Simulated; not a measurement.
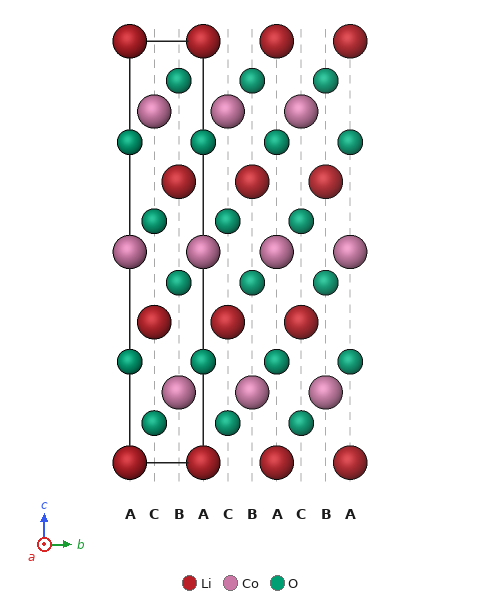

The picture looks along a close-packed row of the hexagonal mesh; c points upwards. The dashed lines mark the three columns A (0, 0), B (1/3, 2/3) and C (2/3, 1/3). The sequence starts with the first layer at or above the cell's origin.

LiCoO2: the end point of a relaxation with the program, DFT r2SCAN, scalar-relativistic, plane waves, PAW.

Q: List the layers of one repeat.

A: Li(A) – O(C) – Co(B) – O(A) – Li(C) – O(B) – Co(A) – O(C) – Li(B) – O(A) – Co(C) – O(B) (twelve layers in 13.95 Å).

Q: How are the O layers alone stacked?

A: O layers alone: CABCAB, the cubic close-packed type.

Q: Which positions between or in the O layers do the other atoms fill?

A: Co: three octahedral sites; Li: three octahedral sites in each hexagonal cell.

Q: What short polytype symbol fits?

A: Polytype symbol O3, Delmas's symbol (site of Li and number of slabs in the repeat).

Run time: the r2SCAN cell relaxation behind this (4 atoms in its input) took 61 s on one thread (processor not recorded). The command was `dft run input.yaml --threads 1 --pin off --max-ram 2560MiB --backend cpu --events-out ev --progress --plain --runs-dir out`. The program was a development build.
